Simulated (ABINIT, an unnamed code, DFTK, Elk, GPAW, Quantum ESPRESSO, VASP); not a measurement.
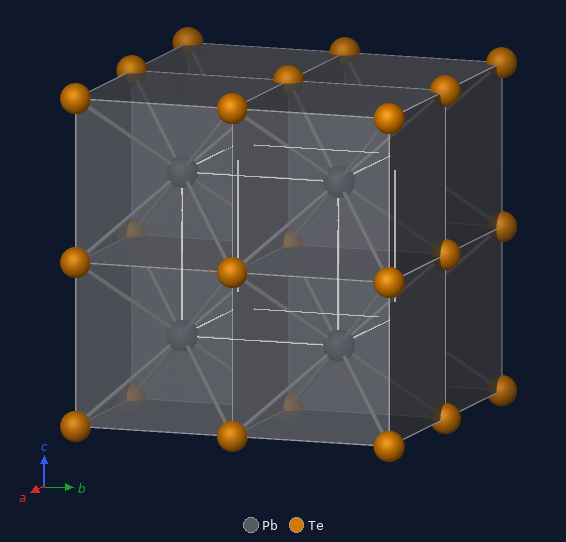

TePb, caesium chloride (CsCl, B2) type, space group Pm-3m (No. 221), a = 4.002 Å, b = 4.002 Å, c = 4.002 Å, α = 90.00°, β = 90.00°, γ = 90.00° (32.05 Å³/atom). Drawn in the polyhedral manner and seen slightly off an axis. The parallelepiped is the conventional unit cell. Some atoms of the next cells are drawn as well. The cell is a structure listed in the Materials Project. Other forms of this composition are known.

The cell was scaled uniformly, at fixed shape and fractional positions, in eight programs or potential sets. Alike in all runs: functional PBE; k mesh 7 × 7 × 7 on the run's cell of 2 atoms; occupations fermi-dirac, width 0.05 eV; no spin polarisation; no spin-orbit coupling.

Energies from Quantum ESPRESSO (SSSP 1.3 efficiency):

| volume (Å³/atom) | E − E(lowest point) (meV/atom) |
| --- | --- |
| 30.132 | 15.14 |
| 30.773 | 6.31 |
| 31.414 | 1.38 |
| 32.055 | 0.00 |
| 32.696 | 1.82 |
| 33.337 | 6.56 |
| 33.978 | 13.93 |

Question: Fit a third-order Birch-Murnaghan equation of state to these points.

Answer: V0 = 32.00 Å³/atom (a0 = 4.000 Å), B0 = 40.3 GPa and B0′ = 3.9. V0 lies 0.2 % below the volume of the cell as given.

The same fit in all programs:

```tsv
program	V0 (Å³/atom)	a0 (Å)	B0 (GPa)	B0′
Quantum ESPRESSO (SSSP 1.3 efficiency)	32.00	4.000	40.3	3.9
GPAW (PAW data 1.2.1)	31.85	3.994	40.2	3.8
DFTK (PseudoDojo 0.4.1 standard)	?	?	?	?
VASP (PBE potentials, release 64 Pb_d, Te)	32.05	4.002	40.4	3.8
Elk (all-electron)	32.08	4.003	40.4	3.6
unnamed code (unnamed-code PAW soft_1)	32.06	4.002	40.4	3.9
unnamed-code LAPW (all-electron)	32.06	4.002	40.4	3.9
ABINIT (JTH PAW PBE v2.0)	32.03	4.001	40.4	3.9
```

Question: Estimate the row of DFTK (PseudoDojo 0.4.1 standard).

Answer: V0 = 32.08 Å³/atom, a0 = 4.003 Å, B0 = 40.5 GPa and B0′ = 3.9. The other rows span 31.85 to 32.08 Å³/atom and 40.2 to 40.4 GPa.

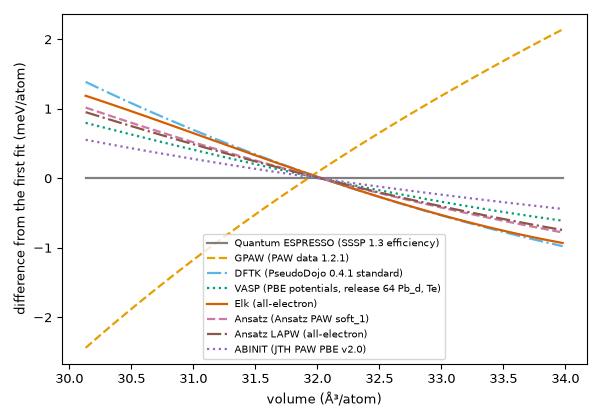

Each fitted curve, counted from its own minimum, less that of Quantum ESPRESSO (SSSP 1.3 efficiency). With one functional throughout, the spread comes from potentials, basis sets and numerical settings; B0′ is uncertain by a few tenths over so narrow a range.

Caveat: spin-orbit coupling matters for Pb, in volumes and forces too.

Wall times with 2 atoms in the input: PBE equation of state in the unnamed code (2 runs), 8.6 to 56 s each on one thread. They ran on various AMD EPYC and Intel Xeon processors. The hosts were shared, so the times are rough. The unnamed code was a development build. Quantum ESPRESSO was version 7.5.
